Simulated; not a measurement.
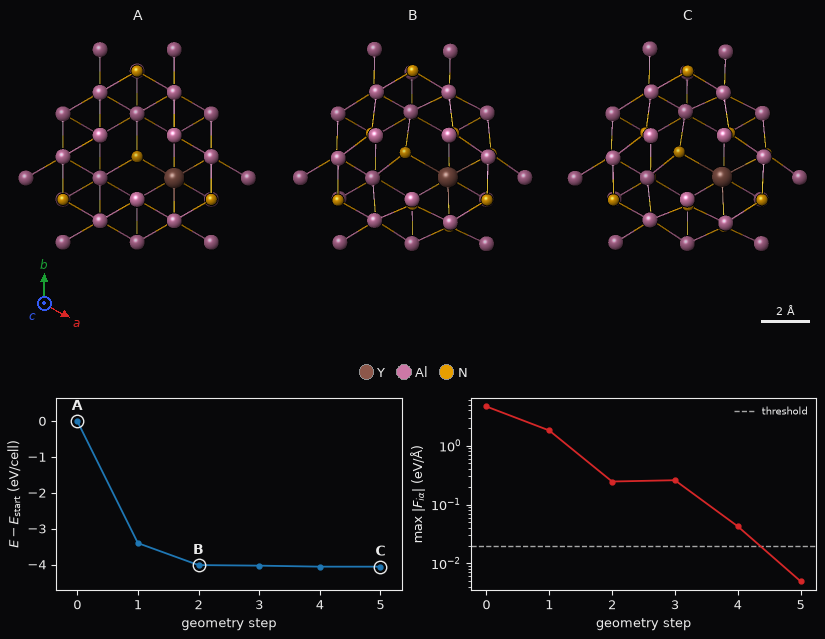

Frames of a relaxation of a defect cell of composition YAl$_{14}$N$_{16}$, marked on the history of the run. The picture is a ball-and-stick view of the atoms within 5.0 Å of the atom that moves most (axes of the cell of the calculation (origin shifted)), seen along the c axis.

Case: Y on a Al site beside a Al vacancy, charge +0, atoms relaxed.

Method: DFT PBE, scalar-relativistic, plane waves, PAW.

Input
```yaml
crystal:
  lattice:
    - [-4.4031742015, -4.4031742015, 4.4031742015]
    - [4.4031742015, -4.4031742015, -4.4031742015]
    - [4.4031742015, 4.4031742015, 4.4031742015]
  atoms:
    - { symbol: "Y", position: [0.25, 0.0, 0.75], spin: 1.0 }
    - { symbol: Al, position: [0.5, 0.75, 0.75] }
    - { symbol: Al, position: [0.25, 0.75, 0.0] }
    - { symbol: Al, position: [0.0, 0.75, 0.25] }
    - { symbol: Al, position: [0.75, 0.0, 0.25] }
    - { symbol: Al, position: [0.5, 0.0, 0.5] }
    - { symbol: Al, position: [0.0, 0.25, 0.75] }
    - { symbol: Al, position: [0.75, 0.5, 0.75] }
    - { symbol: Al, position: [0.5, 0.5, 0.0] }
    - { symbol: Al, position: [0.25, 0.5, 0.25] }
    - { symbol: Al, position: [0.0, 0.5, 0.5] }
    - { symbol: Al, position: [0.75, 0.75, 0.5] }
    - { symbol: Al, position: [0.75, 0.25, 0.0] }
    - { symbol: Al, position: [0.5, 0.25, 0.25] }
    - { symbol: Al, position: [0.25, 0.25, 0.5] }
    - { symbol: "N", position: [0.25, 0.75, 0.75] }
    - { symbol: "N", position: [0.0, 0.75, 0.0] }
    - { symbol: "N", position: [0.5, 0.5, 0.75] }
    - { symbol: "N", position: [0.25, 0.5, 0.0] }
    - { symbol: "N", position: [0.0, 0.5, 0.25] }
    - { symbol: "N", position: [0.75, 0.75, 0.25] }
    - { symbol: "N", position: [0.5, 0.75, 0.5] }
    - { symbol: "N", position: [0.0, 0.0, 0.75] }
    - { symbol: "N", position: [0.75, 0.25, 0.75] }
    - { symbol: "N", position: [0.5, 0.25, 0.0] }
    - { symbol: "N", position: [0.25, 0.25, 0.25] }
    - { symbol: "N", position: [0.0, 0.25, 0.5] }
    - { symbol: "N", position: [0.75, 0.5, 0.5] }
    - { symbol: "N", position: [0.75, 0.0, 0.0] }
    - { symbol: "N", position: [0.5, 0.0, 0.25] }
    - { symbol: "N", position: [0.25, 0.0, 0.5] }
basis:
  ecutwfc: 420
  xc_grid: 2
kpoints:
  mp_grid: { grid: [2, 2, 2], shift: [0.5, 0.5, 0.5] }
hamiltonian:
  xc: pbe
scf:
  occupations: { method: gaussian, width: 0.02 }
output:
  forces: true
  stress: false
  eigenvalues: true
  populations: true
  write_density: true
  write_potential: true
  elf: true
  volumetric_format: npy
magnetization:
  spin_polarized: true
relax:
  adjacent_minimum: "off"
  f_tol: 0.02
  max_steps: 60
```

Command:
```bash
dft run input.yaml --threads 4 --pin off --max-ram 8192MiB --backend cpu --events-out ev --progress --plain --runs-dir out
```

What happens along the run?

Over 5 geometry steps the energy falls by 4.060 eV per cell of the calculation. The largest force component goes from 4.7 to 0.005 eV/Å. N23 moves most: 0.38 Å along [−3 0 −1]. Largest moves by element: N 0.38 Å, Y 0.19 Å, Al 0.12 Å. The cell stays as it was. Near-neighbour distances that change, for instance: Y1–N31 1.907 → 2.209 Å, Y1–N16 1.907 → 2.164 Å, Y1–N23 1.907 → 2.131 Å, Al12–N23 1.907 → 1.836 Å. Among the angles between lasting bonds that change: Al7–N23–Al12 109.5° → 121.8°, Y1–N16–Al3 109.5° → 100.2°, Al2–N29–Al13 109.5° → 118.4°. The run took 56 s on 4 threads of Arm Neoverse V2, with other jobs on the host, peak memory 1 GiB. From step 0 to 2: N23 moves most (0.34 Å), energy −4.016 eV per cell of the calculation. From step 2 to 5: Y1 moves most (0.07 Å), energy −44.1 meV per cell of the calculation.

Limits of the set-up: the periodic images lie only 7.6 Å apart, so the values are limited by the cell's size.
